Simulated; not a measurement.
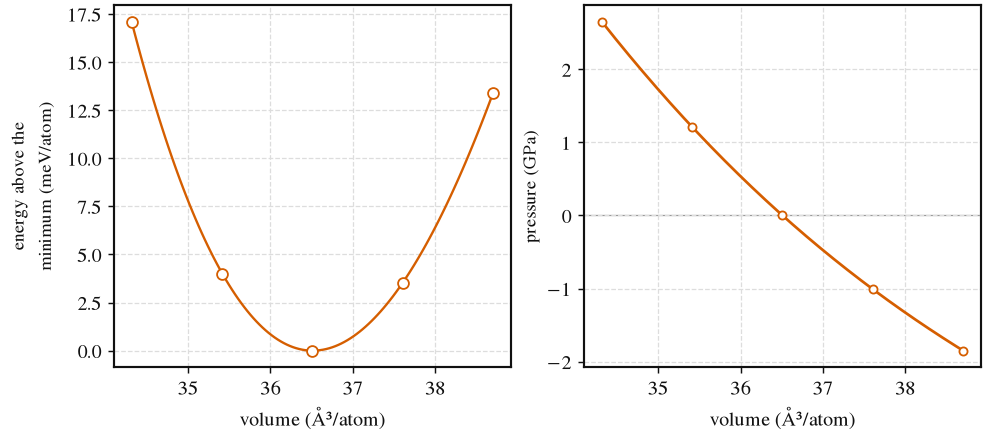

The picture above shows the energy above the minimum and pressure against volume for InSb, space group F-43m (No. 216).

Cell as given: a = 4.692 Å, b = 4.692 Å, c = 4.692 Å, α = 60.00°, β = 60.00°, γ = 60.00°; 2 atoms.

Computed with an electronic-structure code: third-order Birch-Murnaghan fit to density functional energies at scaled volumes of the given relaxed cell, shape and atoms relaxed at each volume (as far as symmetry leaves them free); energies count from the fitted minimum; plane waves with PAW datasets, Γ-centred k mesh. Level: PBE, no spin polarisation.

wave cutoff 420 eV; k mesh 12×12×12; occupations Gaussian; smearing width 0.1 eV.

> Give the fitted equation-of-state parameters.

A third-order Birch–Murnaghan fit gives V0 = 36.51 Å³/atom, B0 = 36.7 GPa and B′ = 4.9.

> What does the pressure do across the range?

It falls from 2.65 GPa at volume 34.319 Å³/atom to −1.85 GPa at 38.700 Å³/atom, and changes sign near 36.5 Å³/atom.

Keep in mind: the gap is small or closes, and spin-orbit coupling could change it.

Wall times with 2 atoms in the input, where recorded: PBE single point (4 runs), 8.9 to 11 s each; PBE cell relaxation, 53 s. They ran on one thread of Arm Neoverse V1. This isn't a like-for-like benchmark. The hosts were shared with other jobs. The program was a development build.
